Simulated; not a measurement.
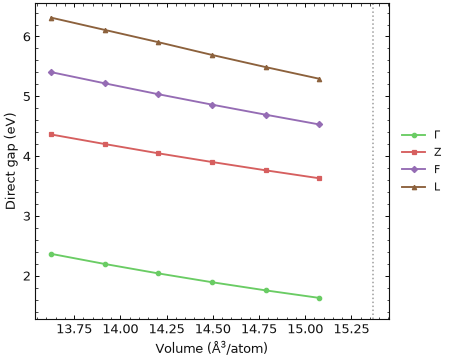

Direct gap at each named k point. In reduced coordinates of the cell that was run, Z is (0.5, 0.5, 0.5), F is (0.5, 0.5, 0) and L is (0.5, 0, 0). One run is left out (dotted line).

System: SnO2, space group R-3m, 3 atoms in the primitive cell. The cell is scaled at fixed shape and fractional positions. At 14.50 Å³/atom, a = 3.234 Å, c = 14.402 Å (hexagonal axes). Method: LDA, built-in PAW, no spin polarisation, no spin-orbit coupling, 8×8×8 k mesh, 420 eV cutoff, Fermi-Dirac smearing of 0.05 eV.

| volume | Γ (eV) | Z (eV) | F (eV) | L (eV) |
| --- | --- | --- | --- | --- |
| 13.63 Å³/atom | 2.37 | 4.36 | 5.40 | 6.31 |
| 13.92 Å³/atom | 2.20 | 4.20 | 5.22 | 6.11 |
| 14.21 Å³/atom | 2.04 | 4.05 | 5.04 | 5.91 |
| 14.50 Å³/atom | 1.89 | 3.90 | 4.86 | 5.69 |
| 14.79 Å³/atom | 1.76 | 3.76 | 4.69 | 5.49 |
| 15.08 Å³/atom | 1.63 | 3.63 | 4.53 | 5.29 |

### Fill in the row for 15.37 Å³/atom.

Fits through the other points against the logarithm of the volume give 1.51 eV at Γ (a parabola), 3.49 eV at Z (a straight line), 4.36 eV at F (a straight line) and 5.10 eV at L (a straight line). The run itself gives 1.51, 3.51, 4.37 and 5.11 eV, within 0.02 eV of the estimates.

### What are the deformation potentials dE/d ln V?

Straight lines against ln V have slopes of −7.1 eV at Γ, −7.1 eV at Z, −8.6 eV at F and −10.1 eV at L.

The smallest gap over all k points computed is 2.19, 2.04, 1.90, 1.77, 1.65, 1.54 and 1.43 eV in turn; it lies up to 0.17 eV under the lowest value plotted. The PAW data sets were made with another functional. LDA, GGA and most meta-GGA functionals understate gaps. The usual form of SnO2 is rutile. 15.08 Å³/atom and 15.37 Å³/atom: forces of over 1 eV/Å show positions far from the minimum, so gaps and moduli don't describe the material at rest.

Cost: 7 timed runs behind this (LDA single point; inputs of 3 atoms) took 1.7 to 2 s of wall time each (median 1.8 s), on one thread of Intel Xeon at 2.3 GHz. Launch command: `dft run input.yaml --threads 1 --pin off --max-ram 3584MiB --backend cpu --events-out ev --progress --plain --runs-dir out`. The hosts were shared, and the program was a development build.
